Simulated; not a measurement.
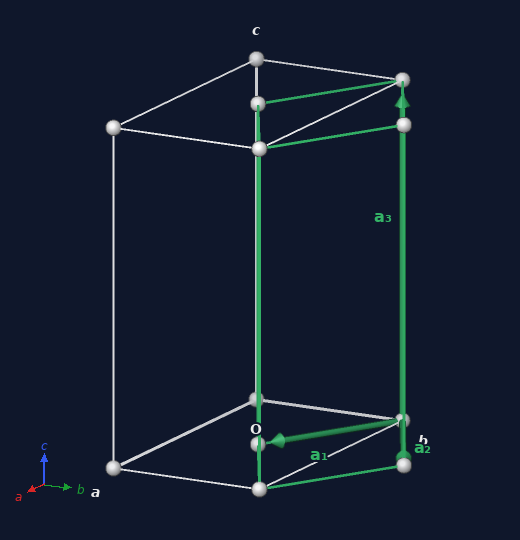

For Br, the geometry relaxed with DFT PBEsol, scalar-relativistic, plane waves, PAW: the conventional cell (thin) and a primitive cell (coloured, vectors a₁, a₂, a₃, drawn from the corner at b), with the lattice points alone. All values are computed from the atomic coordinates in the standard setting (tolerance 0.002 Å).

a = 7.200 Å, b = 4.023 Å, c = 8.533 Å, α = 90.00°, β = 90.00°, γ = 90.00°.

**What is the centring, and how are the primitive vectors built?**

C, C-centred orthorhombic, with lattice points at (0, 0, 0), (1/2, 1/2, 0). a₁ = 1/2 a − 1/2 b; a₂ = 1/2 a + 1/2 b; a₃ = c.

**Give the primitive cell's size and content.**

Edges 4.124, 4.124, 8.533 Å; angles 90.00°, 90.00°, 58.39°; volume 123.59 Å³, 1/2 of the conventional cell; 4 of its 8 atoms.

The PBEsol cell relaxation behind this (4 atoms in its input) needed 50 s of wall time on one thread of Arm Neoverse V1, with a peak memory of 0.42 GiB. The host was shared, so the time is rough. The program was a development build.
